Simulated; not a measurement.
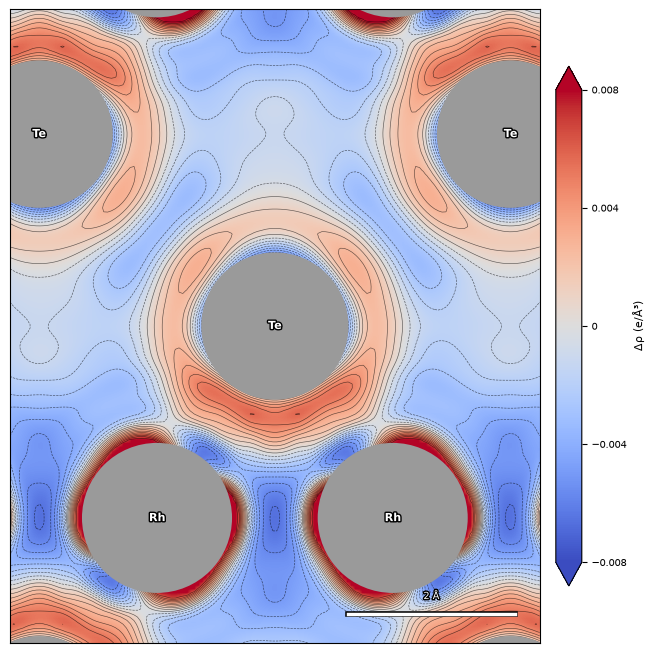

TeRh: difference of two self-consistent densities at the same geometry, ρ(r2SCAN) − ρ(PBE), on the (110) plane of the conventional cell. Grey discs cover the cores, where the PAW densities can't be compared. Cores are masked to 0.9 Å (Te) and 0.9 Å (Rh).

Space group P6_3/mmc. Spin-orbit coupling, left out here, splits and shifts the levels of such heavy elements, by tenths of an eV up to several eV.

Both runs: unnamed code, scalar-relativistic, plane waves and PAW, same cutoff, k-points and PAW files (made with PBE).

Question: How does the change of level move the electrons?

Answer: Against PBE, and outside the masked cores, the largest gain lies at the edge of the masked core of Rh, and the largest loss, 0.006 e/Å³, lies 1.3 Å from a rhodium nucleus. Bader charges are Te +0.24 and Rh −0.24 e with PBE and Te +0.19 and Rh −0.19 e with r2SCAN. At this volume the pressure is 6 GPa with PBE and 3 GPa with r2SCAN.

Of two timed runs behind this (inputs of 4 atoms), the shorter took 56 s of wall time and the longer 72 s, on one thread of Arm Neoverse N1. The hosts were shared with other jobs. The program was a development build.
